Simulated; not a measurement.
System: rocksalt MgS, space group Fm-3m, 2 atoms in the primitive cell, relaxed with r2SCAN; cubic a = 5.203 Å. Starting point: PBE, built-in PAW set, no spin polarisation, no spin-orbit coupling, 6×6×6 k mesh, 420 eV cutoff, fixed occupations. Many-body step: G0W0 with empty bands 105, screening cutoff 120 eV and frequency treatment contour deformation.

In PBE the smallest gap over these k points is 2.79 eV, with direct gaps of 3.72 eV at Γ, 4.47 eV at X and 5.14 eV at L.

What does G0W0 give?

Answer. Over the k points that were corrected, the smallest gap goes from 2.79 eV in PBE (Γ to X) to 4.14 eV in G0W0 (Γ to X), a change of +1.35 eV (+49 %). Counted from the valence top, the lowest empty level moves by +1.37 eV at Γ, +1.35 eV at X and +1.28 eV at L; over the 10 points that were corrected the shifts run from +1.28 to +1.45 eV: a spread of 0.17 eV on a mean of 1.37 eV, so one scissor shift describes this level well. The top filled level also moves against the valence top, by −0.15 eV at X. Down to 2.3 eV under the top, the filled levels drop by about 0.08 eV more for each eV of depth, so the valence band is stretched by about 8 %.

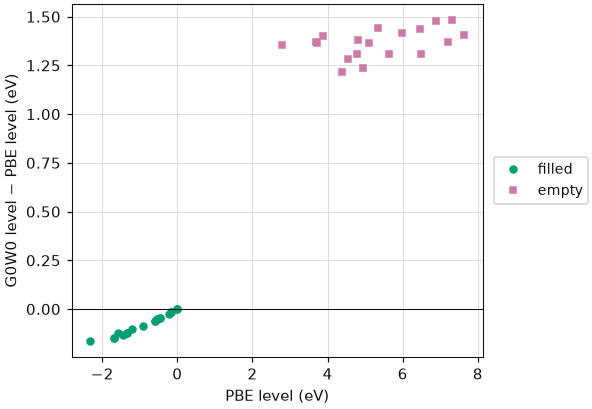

Change of each level from PBE to G0W0 against its PBE energy, both sets counted from their own valence top.

| k point | PBE direct gap (eV) | G0W0 direct gap (eV) |
| --- | --- | --- |
| Γ | 3.72 | 5.09 |
| X | 4.47 | 5.97 |
| L | 5.14 | 6.48 |

The k mesh is thin for GW. Bands, cutoffs and mesh are finite, so these values aren't at the basis limit.

The run behind this (2 atoms in its input) took 25 s on 2 threads (processor not recorded). Launch command: `dft run input.yaml --threads 2 --pin off --max-ram 2211MiB --backend cpu --events-out ev --progress --plain --runs-dir out`. The program was a development build.
